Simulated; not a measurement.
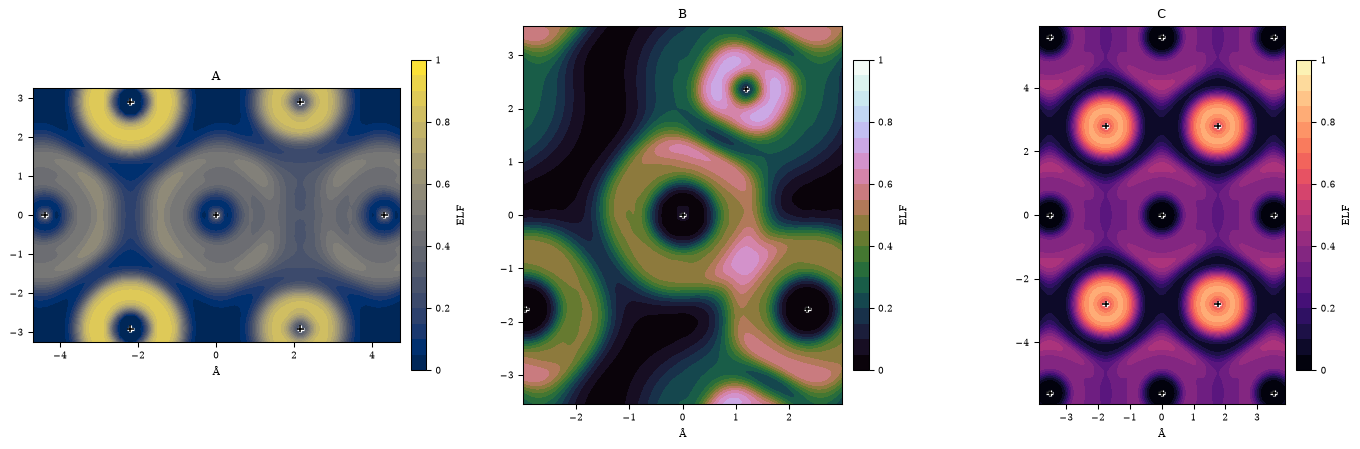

The ELF of 3 systems, each on a plane through atoms (crosses mark nuclei in the plane).

Method: Kohn-Sham DFT of a periodic cell, PBE, built-in PAW.

System 1: YbPb, the (011) plane of the conventional cell. Space group P4/mmm; computed pressure about 4 GPa in this cell; no Hubbard U on the f states and no spin–orbit coupling; the program warned that a starting moment wasn't kept; spin-polarised, but the moments vanished.

System 2: Te2Ru, the (100) plane of the conventional cell. Space group P1; changed on purpose from its base cell (atoms moved at random by about 0.05 A); not relaxed (largest force 1.8 eV/Å); computed pressure about 5 GPa in this cell.

```
Te Ru
1.0
     0.00000    0.00000    4.01180
     5.29150    0.00000    0.00000
     0.00000    6.40430    0.00000
Te Ru
4 2
Direct
  0.49871 0.27518 0.87644
  0.50167 0.71311 0.13575
  0.99922 0.77639 0.63801
  0.98928 0.21857 0.36282
  0.51938 0.49981 0.49268
  0.99498 0.00120 0.00780
```

System 3: BaTi2Bi2O, the (110) plane of the conventional cell. Space group P4/mmm; a structure from a database of computed crystals, not necessarily the ambient phase.

```cif
data_structure
_symmetry_space_group_name_H-M 'P 1'
_symmetry_Int_Tables_number 1
_cell_length_a 4.1153
_cell_length_b 4.1153
_cell_length_c 8.7073
_cell_angle_alpha 90.000
_cell_angle_beta 90.000
_cell_angle_gamma 90.000
_cell_volume 147.46
loop_
_atom_site_label
_atom_site_type_symbol
_atom_site_fract_x
_atom_site_fract_y
_atom_site_fract_z
_atom_site_occupancy
Bi1 Bi 0.00000 0.00000 0.75244 1
Bi2 Bi 0.00000 0.00000 0.24756 1
Ba1 Ba 0.50000 0.50000 0.50000 1
Ti1 Ti 0.50000 0.00000 0.00000 1
Ti2 Ti 0.00000 0.50000 0.00000 1
O1 O 0.50000 0.50000 0.00000 1
```

**Match each panel to its system.**

Panel A is system 3, BaTi2Bi2O: the plane holds Bi, Ba and O. Panel B is system 2, Te2Ru: the plane holds Te and Ru. Panel C is system 1, YbPb: the plane holds Pb and Yb. Yb–Pb (3.31 Å): the ELF is about 0.30 at the midpoint and 0.10 at its lowest between the atoms; no shared electron pair shows on this line.

Run times: 3 timed runs behind this (PBE single point; inputs of 2 to 6 atoms) took 6.5 to 36 s of wall time each, on 2 threads of Intel Xeon at 2.7 GHz. Launch command: `dft run input.yaml --threads 2 --pin off --max-ram 5120MiB --backend cpu --events-out ev --progress --plain --runs-dir out`. The hosts were shared, and the program was a development build.
